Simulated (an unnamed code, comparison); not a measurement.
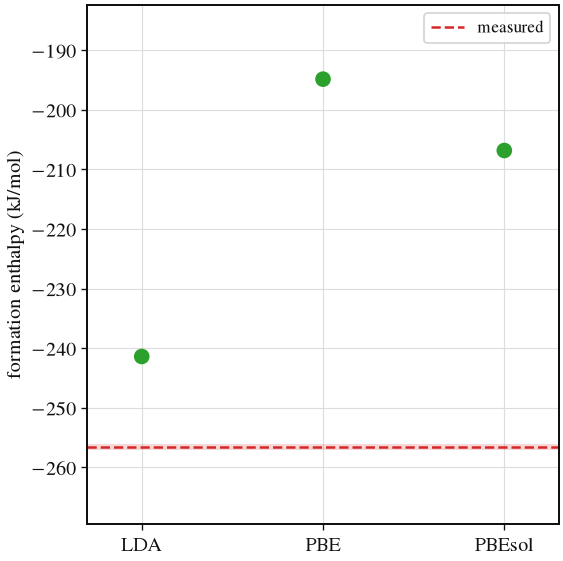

Figure. Formation energy from the elements per mole of formula units by several levels of theory beside the measured value for CdO (rock salt), space group Fm-3m (No. 225).

The measurement: dissolution calorimetry in 37% HCl; commercial bulk material, 99.99%.

Settings: LDA: 420 eV, k mesh 16×16×16, own relaxed cell; PBE: 420 eV, k mesh 16×16×16, own relaxed cell; PBEsol: 420 eV, k mesh 16×16×16, own relaxed cell.

Where a cell is printed it is the start; the values come from the cell relaxed at the level named.

The measured value is −256.6 ± 0.5 kJ/mol. Nearest: LDA. From nearest to farthest: LDA −241.4 (+5.9 %); PBEsol −206.8 (+19 %); PBE −194.9 (+24 %) (values in kJ/mol). All levels lie above the measurement.

Method: density functional and related methods for the ideal system with static nuclei, beside a published experiment (unnamed code).

- measurement temperature: 298.1 K

Cell as given: a = 3.323 Å, b = 3.323 Å, c = 3.323 Å, α = 60.00°, β = 60.00°, γ = 60.00°; 2 atoms.

Keep in mind: about the measurement: Derived through a dissolution cycle using literature water formation enthalpy; 298 K, not 0 K; about the measurement and the calculation: same formation from the elements per mole of CdO; measured at 298 K, computed with static nuclei at 0 K, a difference of a few kJ/mol at most.

Notes kept with the whole set of runs made for this paper; some concern runs or levels that aren't shown here:
- Formation energies are given only at levels where the runs of the elements are part of this collection.
- Total energies at the default cutoff are converged to about 10 meV an atom; anion corrections fitted to experiment are not applied.
- No r2SCAN level is shown for this crystal: those runs are withheld from this collection, and values built on them are left out with them.
- A PBEsol run 'phonons by linear response' ended as crashed; a repeat with other settings finished and is the one used.

Wall time of the runs with 2 atoms in the input, where recorded: PBEsol cell relaxation, 11 s; PBE cell relaxation (3 runs), 2.2 to 23 s each; LDA cell relaxation, 17 s; PBE+D3(BJ) cell relaxation, 18 s. They ran on one thread of AMD EPYC 9R45 (Zen 5) or Arm Neoverse V1 (where recorded). Launch command: `dft run input.yaml --threads 1 --pin off --max-ram 2560MiB --backend cpu --events-out ev --progress --plain --runs-dir out`. The times give a sense of scale, and aren't a controlled comparison. Some hosts were shared, so the times are rough. The unnamed code was a development build.
